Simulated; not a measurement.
## Geometry relaxation, with input and output: ZrS (part 2 of 2)

ZrS (slab, 6 atoms in the cell); DFT PBE, scalar-relativistic, plane waves, PAW, no spin polarisation; cutoff 420 eV, 8×8×1 k-mesh, Gaussian smearing of 0.1 eV. The structure derives from an entry of the Crystallography Open Database. The input holds or restrains some coordinates. It belongs to a series of runs on one base structure; here: clean slab, lower half held.

Geometry of the input (Å; fractional positions):
```
3.6971  0.0000  0.0000
0.0000  3.6971  0.0000
0.0000  0.0000  22.2285
Zr 0.5000  0.5000  0.3824
S  0.0000  0.0000  0.3824
Zr 0.0000  0.0000  0.5000
S  0.5000  0.5000  0.5000
Zr 0.5000  0.5000  0.6176
S  0.0000  0.0000  0.6176
```

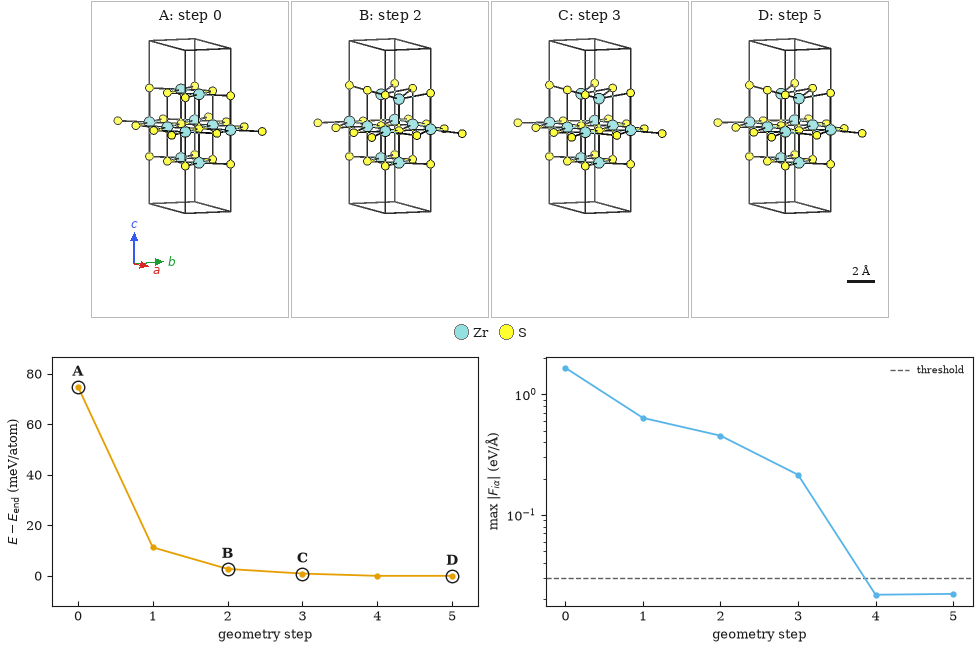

**Figure 1.** Frames of the restrained relaxation (ball-and-stick view of the 2 × 1 repeat of the cell, with the vacuum cut short, with bonded neighbours outside it, seen slightly off an axis) above the curves, on which the letters mark them (the first geometry is step 0 here and step 1 in the log).

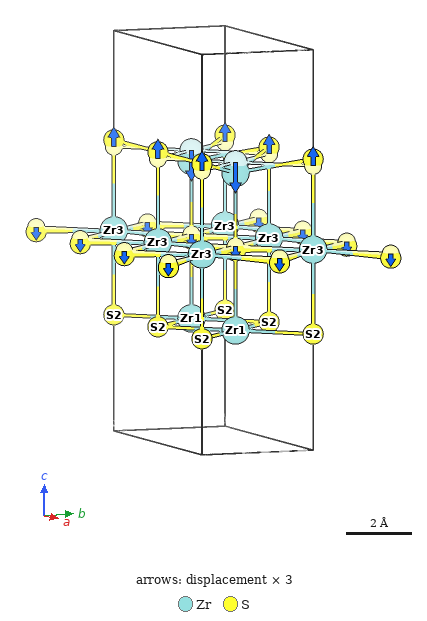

**Figure 2.** Start (faint) and end (solid) with the displacements as blue arrows, magnified 3 times (ball-and-stick view of the 2 × 1 repeat of the cell, with the vacuum cut short, with bonded neighbours outside it, seen slightly off an axis). After 5 geometry steps the energy has fallen by 74.9 meV per atom. The largest force component left free by the constraints goes from 1.7 to 0.022 eV/Å. The atom that moves furthest is Zr5 (0.33 Å). Largest moves by element: Zr 0.33 Å, S 0.21 Å. The cell doesn't change. Among the contacts that change: Zr3–S6 2.614 → 2.814 Å, S4–Zr5 2.614 → 2.429 Å, Zr1–S4 2.614 → 2.473 Å, Zr5–S6 2.614 → 2.669 Å. Among the angles that change: S6–Zr5–S6 180.0° → 156.8°, Zr5–S6–Zr5 180.0° → 156.8°, S4–Zr5–S6 90.0° → 101.6°. (Atoms are counted from 1 in the order of the input.)

```
WARN: The output density's exchange-correlation potential varies sharply where the density is thin. Do not read a vacuum level from v_tot or v_xc, or from such a field of the output density. On a cell that repeats whose density bears no net charge and no dipole along the vacuum's axis use v_es (v_loc + v_h of the components); under efield.dipole_correction with no amplitude use v_es + v_field, which holds any external_charges[].barrier, or the levels of the report's work_function block, which leave it out; under a non-zero efield.amplitude the vacuum is tilted and has no level; on a cell that repeats and bears such a dipole with no correction it is tilted too, and efield.dipole_correction with no amplitude gives each side of its ramp a level where efield: is served; in a cell that repeats whose density bears a net charge (total_charge, or a fill off its count) it is curved and has none; of a slab under crystal.periodic whose density bears no net charge use v_es, which has a level on each side, short of where the two are joined; of another it falls or rises all the way out and has none; of a slab beside external_charges read slab_vacuum_level instead, which it has where they leave it neutral. The grid or the basis barely resolves most such structure, and the values can differ between equally converged runs; as a rule a tighter scf.convergence.dr2_threshold does not remove it. Where the density itself ripples (under the LDA too) a higher basis.ecutwfc lessens it. The files hold the spikes' plane waves up to the density's cutoff. Files: v_tot_of_output_density and the like, and their columns of v_z.tsv (output.write_potential); v_xc_of_output_density and the like, and their columns of v_comp_z.tsv (output.write_potential_components). Measured: with its Gaussian average of σ = 0.25 Å subtracted twice, the exchange-correlation potential is over 0.1 eV at 611 of the grid points where the equally averaged density (valence and model cores) is under 1e-3 e/Å³, and 0.463 eV at the most among them, at an averaged density of 5.1e-8 e/Å³. The input density's (outcome.potential() and, of a run that writes arrays, v_tot and v_xc) is over 0.1 eV, so measured, at 2 points of its own thin density, 0.195 eV at the most. See output.write_potential in the manual, Limitations
SCF converged after 5 iterations
Free energy (F): -15265.084972 eV
Harris-Foulkes:  -15265.084972 eV  (|F-HF|=4.06e-9)
Internal energy: -15265.040408 eV  (E = F + TS)
E sigma→0 (E₀):  -15265.062690 eV
Entropy (-TS):   -0.044564 eV (-7.427 meV/atom)
Fermi energy:    3.136385 eV
Dipole field:    D = -0.009258 V/Å  (p = -0.015546 e·Å, saw-weighted, corrected)
Work function:   Φ+ = 3.3672 eV   Φ− = 3.1613 eV
Levels:          The Fermi level and band energies are counted from a zero that moves with the ramp; work functions are not
--- Per-component energies (eV) ---
  E_band       = -827.687814
  E_kinetic    = 1328.160250
  E_local      = -33955.166226  (includes V_loc(G=0)·N_el)
  E_nonlocal   = 323.981734
  E_hartree    = 16285.685872
  E_xc         = -779.671974
  E_vxc        = -839.966015  (∫ρ·V_xc dr)
  E_paw        = -10663.341651  (= ΣΔE_a)
  E_vpaw       = -256.036926  (= ΣTr[D̂ρ^β])
  E_aug_tail   = 0.000080  (compensation charges beyond the density's cutoff)
  E_efield     = 0.000072  (sawtooth field / dipole correction)
  E_vefield    = -0.031072  (∫n·V_field dr)
  E_ewald      = 12195.311435
  E_smearing   = -0.044564  (= −TS)
  E_closure    = -0.000000  (closes the sum)
  Σ components = -15265.084972   (vs F -15265.084972, Δ=0.00e0)
--- Forces (eV/Å), atoms counted from 1 ---
  atom   1  Zr     0.00000000     0.00000000     1.05868299
  atom   2  S     -0.00000000     0.00000000    -1.09959273
  atom   3  Zr     0.00000000     0.00000000     0.02205091
  atom   4  S      0.00000000     0.00000000     0.00533570
  atom   5  Zr     0.00000000    -0.00000000     0.01671939
  atom   6  S     -0.00000000    -0.00000000    -0.00316334
  max |Σ_I F_I| component: 3.29e-5 eV/Å
--- Band table (eV; the first three rows and the last of 15) ---
  k-point 0: bands = ["-46.9960", "-46.7866", "-46.6133", "-25.1611", "-25.0089", "-25.0089", "-24.9708", "-24.8219", "-24.8219", "-24.6832", "-24.6832", "-24.6020", "-12.5309", "-11.7300", "-11.3673", "-3.2791", "-2.2124", "-1.5355", "-1.5355", "-1.4333", "-0.5704", "-0.5704", "-0.3817", "-0.3817", "-0.1322", "0.7461", "1.7502", "2.4186", "2.4186", "2.6071", "2.7469", "3.1630", "3.8791"]
  k-point 1: bands = ["-46.9946", "-46.7850", "-46.6123", "-25.1605", "-25.0404", "-25.0051", "-24.9749", "-24.8499", "-24.8155", "-24.7048", "-24.6835", "-24.5947", "-12.4113", "-11.6252", "-11.2713", "-3.3015", "-2.5758", "-1.8753", "-1.8316", "-1.4960", "-1.3127", "-1.0478", "-1.0360", "-0.6874", "0.5814", "1.3468", "2.1682", "2.4201", "2.4423", "2.8775", "3.2127", "3.7941", "4.1909"]
  k-point 2: bands = ["-46.9914", "-46.7811", "-46.6098", "-25.1627", "-25.1106", "-24.9958", "-24.9952", "-24.9109", "-24.7989", "-24.7442", "-24.6850", "-24.5850", "-12.1026", "-11.3621", "-11.0258", "-3.5985", "-3.3962", "-2.5128", "-2.3996", "-2.2701", "-1.7922", "-1.7837", "-1.4649", "-1.2588", "1.7183", "2.2343", "2.5560", "2.7083", "3.0878", "3.2672", "3.9653", "4.2485", "4.9572"]
  k-point 14: bands = ["-46.9782", "-46.7673", "-46.5973", "-25.1500", "-25.1500", "-25.1226", "-24.9786", "-24.9786", "-24.9128", "-24.7979", "-24.7979", "-24.6095", "-11.9830", "-11.3761", "-10.8925", "-3.1590", "-3.1590", "-2.6037", "-2.0474", "-2.0474", "-1.8497", "-1.8497", "-1.5660", "-0.7233", "0.4895", "0.4895", "3.0928", "3.0928", "3.7202", "4.5049", "5.0687", "5.4543", "5.6331"]
--- Relaxed structure (6 steps of the walk, 6 accepted, 0 SCFs on fresh bases) ---
  F+E_penalty+E_count = -15265.08497210 eV   max|allowed force component| = 2.205e-2 eV/Å
  atoms:
    - { symbol: Zr, position: [0.49999999999999994, 0.49999999999999994, 0.38239162669999993] }
    - { symbol: S, position: [0.0, 0.0, 0.38239162669999993] }
    - { symbol: Zr, position: [5.80452356658049e-19, 0.0, 0.5004969029111256] }
    - { symbol: S, position: [0.49999999999999994, 0.49999999999999994, 0.49363271434605] }
    - { symbol: Zr, position: [0.49999999999999994, 0.49999999999999994, 0.6029125631656265] }
    - { symbol: S, position: [1.1080002017119678e-17, -4.167414323117659e-34, 0.6270935363705449] }
```

### Trajectory as extended XYZ (Å, eV, eV/Å), 6 frames, from step=1 to step=6
```
6
Lattice="3.6971 0.0000 0.0000 0.0000 3.6971 0.0000 0.0000 0.0000 22.2285" Properties=species:S:1:pos:R:3:forces:R:3 step=1 energy=-15264.63573
Zr    1.8486    1.8486    8.5000    0.0000   0.0000   1.6625
S     0.0000    0.0000    8.5000    0.0000   0.0000  -1.3311
Zr    0.0000    0.0000   11.1143    0.0000   0.0000   0.0000
S     1.8486    1.8486   11.1143    0.0000   0.0000   0.0000
Zr    1.8486    1.8486   13.7285    0.0000   0.0000  -1.6624
S     0.0000    0.0000   13.7285    0.0000   0.0000   1.3311
6
Lattice="3.6971 0.0000 0.0000 0.0000 3.6971 0.0000 0.0000 0.0000 22.2285" Properties=species:S:1:pos:R:3:forces:R:3 step=2 energy=-15265.01738
Zr    1.8486    1.8486    8.5000    0.0000   0.0000   1.3425
S     0.0000    0.0000    8.5000    0.0000   0.0000  -1.0154
Zr    0.0000    0.0000   11.1486    0.0000   0.0000   0.1140
S     1.8486    1.8486   11.0623    0.0000   0.0000  -0.2813
Zr    1.8486    1.8486   13.5336    0.0000   0.0000  -0.6383
S     0.0000    0.0000   13.8687    0.0000   0.0000   0.4815
6
Lattice="3.6971 0.0000 0.0000 0.0000 3.6971 0.0000 0.0000 0.0000 22.2285" Properties=species:S:1:pos:R:3:forces:R:3 step=3 energy=-15265.06856
Zr    1.8486    1.8486    8.5000    0.0000   0.0000   0.8889
S     0.0000    0.0000    8.5000    0.0000   0.0000  -0.9819
Zr    0.0000    0.0000   11.1691    0.0000   0.0000  -0.3388
S     1.8486    1.8486   10.9508    0.0000   0.0000  -0.0321
Zr    1.8486    1.8486   13.3587    0.0000   0.0000   0.4543
S     0.0000    0.0000   13.9314    0.0000   0.0000   0.0114
6
Lattice="3.6971 0.0000 0.0000 0.0000 3.6971 0.0000 0.0000 0.0000 22.2285" Properties=species:S:1:pos:R:3:forces:R:3 step=4 energy=-15265.07965
Zr    1.8486    1.8486    8.5000    0.0000   0.0000   1.0360
S     0.0000    0.0000    8.5000    0.0000   0.0000  -1.2395
Zr    0.0000    0.0000   11.0909    0.0000   0.0000   0.1908
S     1.8486    1.8486   10.9573    0.0000   0.0000   0.2151
Zr    1.8486    1.8486   13.3986    0.0000   0.0000  -0.1590
S     0.0000    0.0000   13.9488    0.0000   0.0000  -0.0447
6
Lattice="3.6971 0.0000 0.0000 0.0000 3.6971 0.0000 0.0000 0.0000 22.2285" Properties=species:S:1:pos:R:3:forces:R:3 step=5 energy=-15265.08497
Zr    1.8486    1.8486    8.5000    0.0000   0.0000   1.0597
S     0.0000    0.0000    8.5000    0.0000   0.0000  -1.0993
Zr    0.0000    0.0000   11.1253    0.0000   0.0000   0.0217
S     1.8486    1.8486   10.9727    0.0000   0.0000   0.0054
Zr    1.8486    1.8486   13.4019    0.0000   0.0000   0.0163
S     0.0000    0.0000   13.9394    0.0000   0.0000  -0.0029
6
Lattice="3.6971 0.0000 0.0000 0.0000 3.6971 0.0000 0.0000 0.0000 22.2285" Properties=species:S:1:pos:R:3:forces:R:3 step=6 energy=-15265.08497
Zr    1.8486    1.8486    8.5000    0.0000   0.0000   1.0587
S     0.0000    0.0000    8.5000    0.0000   0.0000  -1.0996
Zr    0.0000    0.0000   11.1253    0.0000   0.0000   0.0221
S     1.8486    1.8486   10.9727    0.0000   0.0000   0.0053
Zr    1.8486    1.8486   13.4019    0.0000   0.0000   0.0167
S     0.0000    0.0000   13.9394    0.0000   0.0000  -0.0032
```

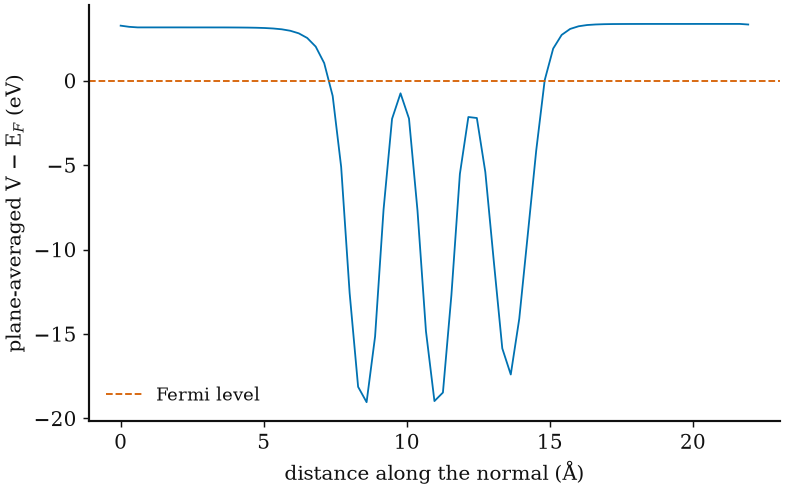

**Figure 3.** Plane average of the electrostatic potential energy of an electron across the cell, from the Fermi level. The vacuum level lies 3.37 eV above the Fermi level on the upper side and 3.16 eV on the lower.

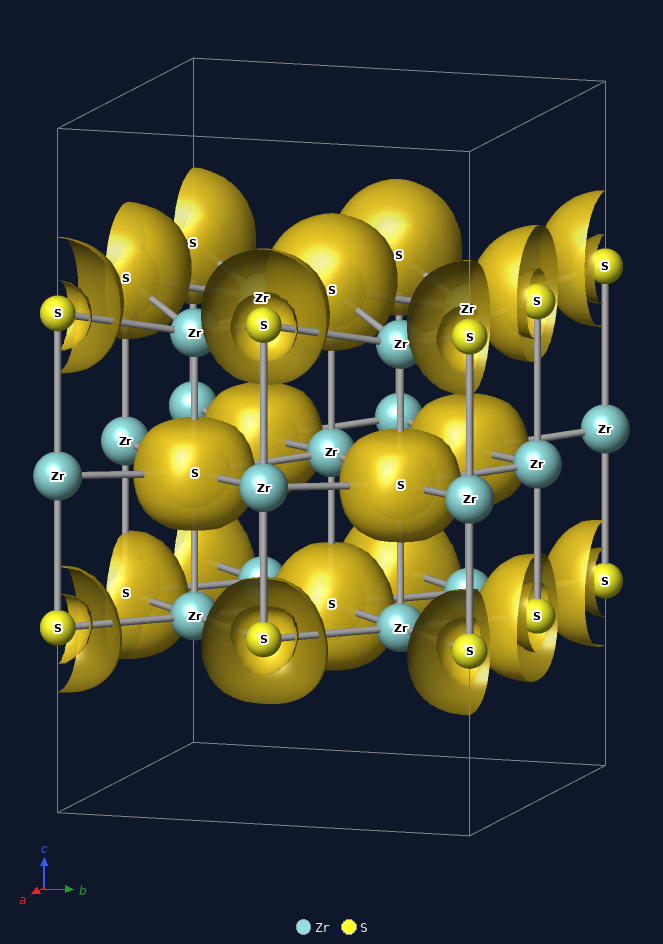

**Figure 4.** Isosurface of the ELF at 0.75 (yellow), seen slightly off an axis. Only the valence region is drawn (cores and ρ < 0.01 e/Å³ removed). Sticks mark near contacts. Values along some short contacts: Zr–S (2.43 Å): the ELF is about 0.30 at the midpoint (no shared pair; the contact is polar). Zr–S (2.47 Å): the ELF is about 0.35 at the midpoint (no shared pair; the contact is polar). In a PAW calculation such maps are meaningful between the atoms, not at the nuclei.

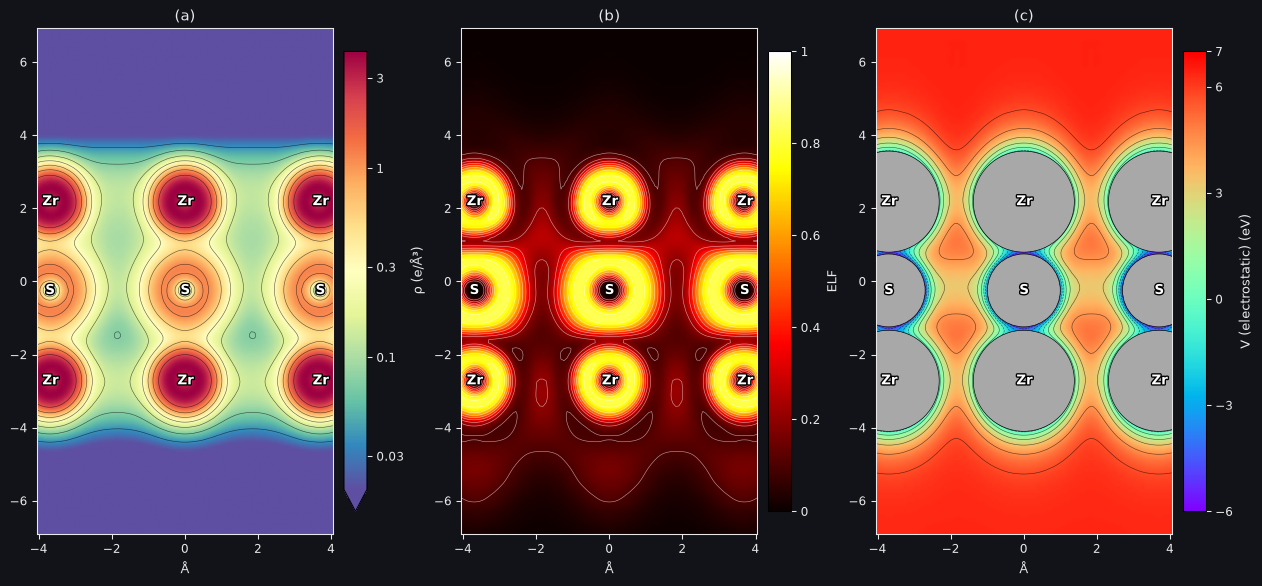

**Figure 5.** (a) valence electron density; (b) ELF; (c) electrostatic potential (local pseudopotential plus Hartree) felt by an electron on the (100) plane of the calculation cell, a cut from vacuum to vacuum. Grey discs, where drawn, cover atomic cores. The section cuts through Zr and S sites. Zr–S (2.43 Å): ρ at the midpoint is about 0.51 e/Å³; the ELF is about 0.30 at the midpoint (no shared pair; the contact is polar). Zr–S (2.47 Å): ρ is about 0.49 e/Å³ halfway; the ELF is about 0.35 at the midpoint; a polar contact without a shared pair, in a metal. The density dies away to nearly zero in the vacuum. The strong features right at Zr lie inside the PAW spheres (semicore, d or f shells) and say nothing about bonding.

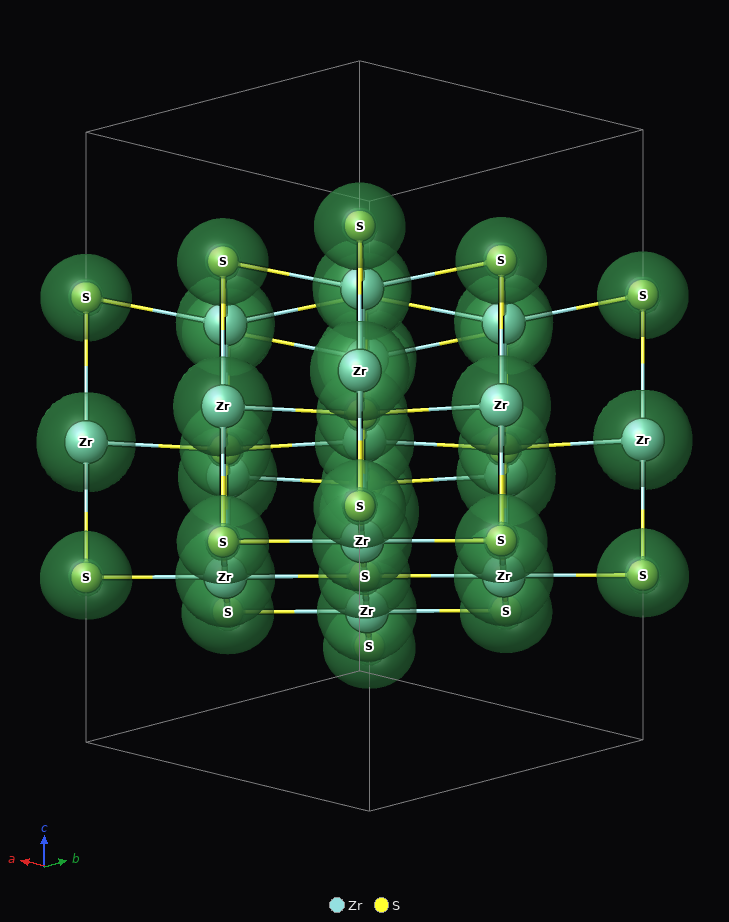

**Figure 6.** Isosurface of the valence charge density (pseudo) at 0.8 e/Å³ (green), seen at an oblique angle. Sticks mark near contacts. At this value the density breaks into separate islands; it holds about 55 % of the electrons treated as valence (semicore included). It is pinched off along the Zr–S (2.43 Å), Zr–S (2.47 Å), Zr–S (2.61 Å) and Zr–S (2.67 Å) contacts. On the grid the lowest density along these lines, outside the cores, is 0.51 e/Å³ (Zr–S, 2.43 Å), 0.48 e/Å³ (Zr–S, 2.47 Å), 0.35 e/Å³ (Zr–S, 2.61 Å) and 0.31 e/Å³ (Zr–S, 2.67 Å).

### Summary

- outcome: converged under the restraints of the input
- electrons treated: 54
- free energy: −15265.0850 eV
- work function, top face: 3.37 eV
- work function, bottom face: 3.16 eV
- Fermi energy: 3.136 eV
- gap on the k-point mesh: none (metallic)
- final volume: 303.84 Å³
- work function (upper face): 3.37 eV
- largest force (length of the vector) at the end, held atoms and coordinates included: 1.100 eV/Å
- wall time: 27 s (CPU time 52 s)
- peak memory: 0.57 GiB

### Notes

Warnings of the run: the exchange-correlation potential is rough where the density is thin.
